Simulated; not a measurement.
System: a (001) slab cut from Ti (P6_3/mmc), 16 atoms in the cell, the slab at its places in the relaxed adsorbed structure.

```yaml
crystal:
  lattice:
    - [5.87692, 0.00000, 0.00000]
    - [-2.93846, 5.08956, 0.00000]
    - [0.00000, 0.00000, 26.18105]
  atoms:
    - { symbol: Ti, position: [0.33333, 0.16667, 0.30556] }
    - { symbol: Ti, position: [0.33333, 0.66667, 0.30556] }
    - { symbol: Ti, position: [0.83333, 0.16667, 0.30556] }
    - { symbol: Ti, position: [0.83333, 0.66667, 0.30556] }
    - { symbol: Ti, position: [0.16667, 0.33333, 0.39438] }
    - { symbol: Ti, position: [0.16667, 0.83333, 0.39438] }
    - { symbol: Ti, position: [0.66667, 0.33333, 0.39438] }
    - { symbol: Ti, position: [0.66667, 0.83333, 0.39438] }
    - { symbol: Ti, position: [0.33009, 0.17012, 0.48784] }
    - { symbol: Ti, position: [0.32925, 0.65809, 0.48732] }
    - { symbol: Ti, position: [0.84193, 0.17116, 0.48727] }
    - { symbol: Ti, position: [0.83305, 0.66709, 0.48319] }
    - { symbol: Ti, position: [0.16672, 0.33326, 0.58329] }
    - { symbol: Ti, position: [0.15592, 0.82382, 0.56807] }
    - { symbol: Ti, position: [0.67561, 0.34366, 0.56808] }
    - { symbol: Ti, position: [0.67098, 0.82968, 0.56780] }
```

Computed with an electronic-structure code: DFT PBE, scalar-relativistic, plane waves, PAW, no spin polarisation, 4×4×1 k mesh, Gaussian smearing of 0.1 eV.

What does the potential across the slab give for the work function?

The work function is 4.28 eV at the right face and 4.47 eV at the left. The vacuum levels differ by 0.19 eV, so the slab carries a dipole along its normal. The outermost atoms are 7.3 Å apart, which leaves 18.9 Å of vacuum in a cell 26.2 Å high.

The atoms aren't at rest in this cell (largest force 0.8 eV/Å), so the relaxed material can differ.

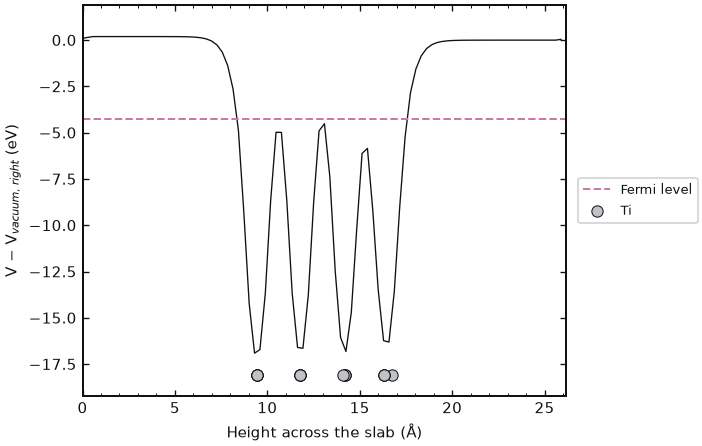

Plane-averaged electrostatic potential energy of an electron across the slab; circles at the bottom mark the heights of the atoms.

Timing: the PBE single point behind this (16 atoms in its input) took 27 s (wall time) on 4 threads of Arm Neoverse V1, with a peak memory of 2 GiB. Launch command: `dft run input.yaml --threads 4 --pin off --max-ram 10240MiB --backend cpu --events-out ev --progress --plain --runs-dir out`. The host was shared, so the time is rough. The program was a development build.
